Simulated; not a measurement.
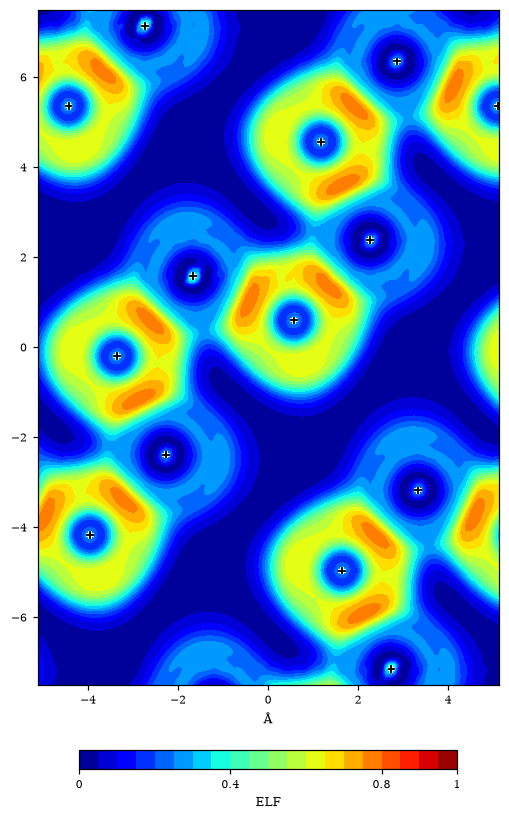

The electron localisation function on a plane through atoms (crosses mark nuclei in the plane).

Computed with an electronic-structure code, DFT PBEsol, scalar-relativistic, plane waves, PAW.

Candidates:
A. Si2Mo, a = 3.19 Å, b = 3.19 Å, c = 7.82 Å, α = 90.00°, β = 90.00°, γ = 90.00°. Space group I4/mmm; computed without spin polarisation.
B. TiAl2, a = 3.90 Å, b = 12.05 Å, c = 3.97 Å, α = 90.00°, β = 90.00°, γ = 90.00°. Space group Cmmm; computed without spin polarisation.
C. GaAs, a = 9.54 Å, b = 9.54 Å, c = 9.54 Å, α = 77.70°, β = 77.70°, γ = 77.70°. Space group P6₃mc; a cell that goes back to a database of computed crystals (as listed there, or changed since), not necessarily the ambient phase.

Which system is this?

Candidate C: GaAs on the (11̄0) plane of the calculation cell, which holds Ga and As. Ga–As (2.45 Å): the ELF peaks at about 0.80 between the atoms: a shared electron pair.

Wall times: PBEsol single point (2 runs, 6 to 36 atoms), 31 s to 2.5 min each on 1 to 4 threads; PBEsol cell relaxation (3 atoms), 3.2 min on one thread. They ran on various AMD EPYC and Arm Neoverse processors. This isn't a like-for-like benchmark. The hosts were shared with other jobs. The program was a development build.
